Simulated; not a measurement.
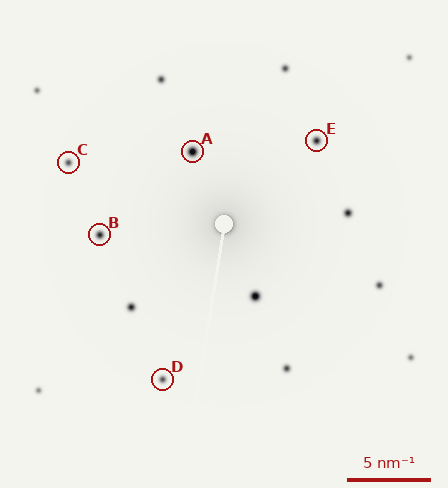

Kinematic zone-axis pattern, calculated for 200 keV electrons with B = 0.5 Å². The zone axis points towards the electron source and the pattern is seen from the source side.

The sample is EuS, space group Fm-3m (No. 225), a = 5.957 Å. Structure: the input geometry of an electronic-structure calculation (not necessarily at equilibrium).

Spot A is indexed -2 2 0 and spot B -2 0 4.

Give hkl for C, D, E.

Answer. C = A + B = -4 2 4 (d = 0.993 Å). D = −2A + B = 2 -4 4 (d = 0.993 Å). E = A − B = 0 2 -4 (d = 1.332 Å).

Give [uvw].

Answer. The cross product of A and B is parallel to [221]; every spot obeys hu + kv + lw = 0.

What are the spacings of A and B and the angle between them?

Answer. d(A) = 2.106 Å, d(B) = 1.332 Å, and the angle is 71.6°.

Time and hardware: the calculation behind this (4 atoms in its input) needed 21 s of wall time on 2 threads of Arm Neoverse V2, with a peak memory of 0.52 GiB. The host was shared, and the program was a development build.
